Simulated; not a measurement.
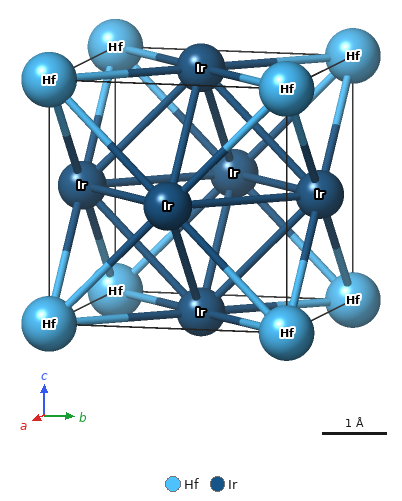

Normal modes of a crystal of HfIr₃ at 0.98 times its rest volume, space group Pm-3m (No. 221), at the zone centre. A ball-and-stick model of the cell of the calculation, seen slightly off an axis.

These are results of DFT PBEsol, scalar-relativistic, plane waves, PAW, not measurements.

Input file:
```yaml
crystal:
  lattice:
    - [3.8989881924, 0.0, 0.0]
    - [0.0, 3.8989881924, 0.0]
    - [0.0, 0.0, 3.8989881924]
  atoms:
    - { symbol: Hf, position: [0.0, 0.0, 0.0] }
    - { symbol: Ir, position: [0.0, 0.5, 0.5] }
    - { symbol: Ir, position: [0.5, 0.0, 0.5] }
    - { symbol: Ir, position: [0.5, 0.5, 0.0] }
basis:
  ecutwfc: 420
kpoints:
  mp_grid: { grid: [12, 12, 12] }
hamiltonian:
  xc: pbesol
scf:
  occupations: { method: fermi_dirac, width: 0.15 }
output:
  eigenvalues: true
phonons:
  method: dfpt
  eigenvectors: true
```

Run as
```bash
dft run input.yaml --threads 1 --pin off --max-ram 3072MiB --backend cpu --events-out ev --progress --plain --runs-dir out
```

The frequencies depend somewhat on the k-mesh and the smearing.

Question: Give the spectrum at this point.

Answer: The calculation's cell holds 4 atoms, so there are 9 optical modes, in 3 levels. The optical modes span 2T₁u + T₂u. No level is unstable.

```tsv
level	symmetry	frequency (cm⁻¹)	activity
1	T₁u	141	infrared-active
2	T₂u	149	silent
3	T₁u	189	infrared-active
```

In this calculation the crystal has no gap, so free carriers would screen its infrared response.

The displacement patterns (one member of each degenerate set):

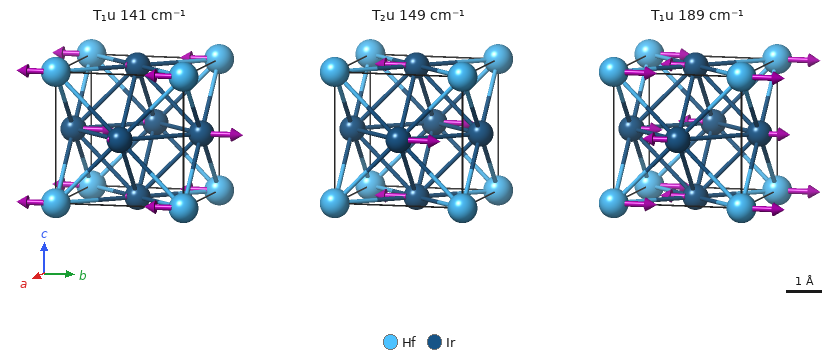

Cost: a run of the PBEsol phonon calculation behind this took 15 min (wall time) on one thread of Arm Neoverse V1, with a peak memory of 2.1 GiB. The host was shared, and the program was a development build.
